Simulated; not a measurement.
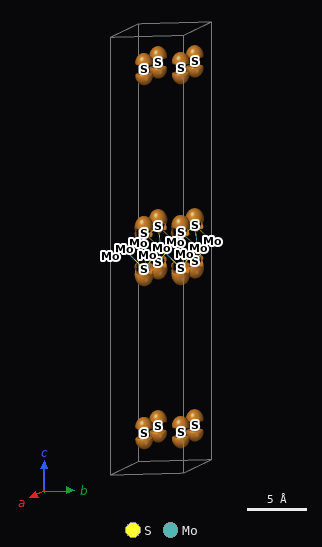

The picture shows: MoS$_{4}$ (slab). Isosurface of the electron localisation function at 0.85 (orange), seen slightly off an axis. Only the valence region is drawn (cores and ρ < 0.01 e/Å³ removed). Sticks mark near contacts.

Computed without spin polarisation.

Level of theory: DFT PBEsol, scalar-relativistic, plane waves, PAW.

Core electrons are frozen (PAW), and the valence fields are smoothed inside the atomic spheres.

**Describe the localisation domains.**

At this value the surface marks out six lobes on S, pointing away from the bonds (lone pairs), counted in one cell of 5 atoms. Counts are for one cell; the picture repeats the cell along the surface.

Values along some short contacts:
Mo–S (2.39 Å): the ELF peaks at about 0.85 in the valence shell of S, 0.8 Å from its nucleus, and is about 0.45 at the midpoint.

Time and hardware: the PBEsol single point behind this (5 atoms in its input) took 17 s of wall time on one thread of Intel Xeon Platinum 8259CL (Skylake/Cascade Lake), with a peak memory of 0.58 GiB. The host was shared, and the program was a development build.
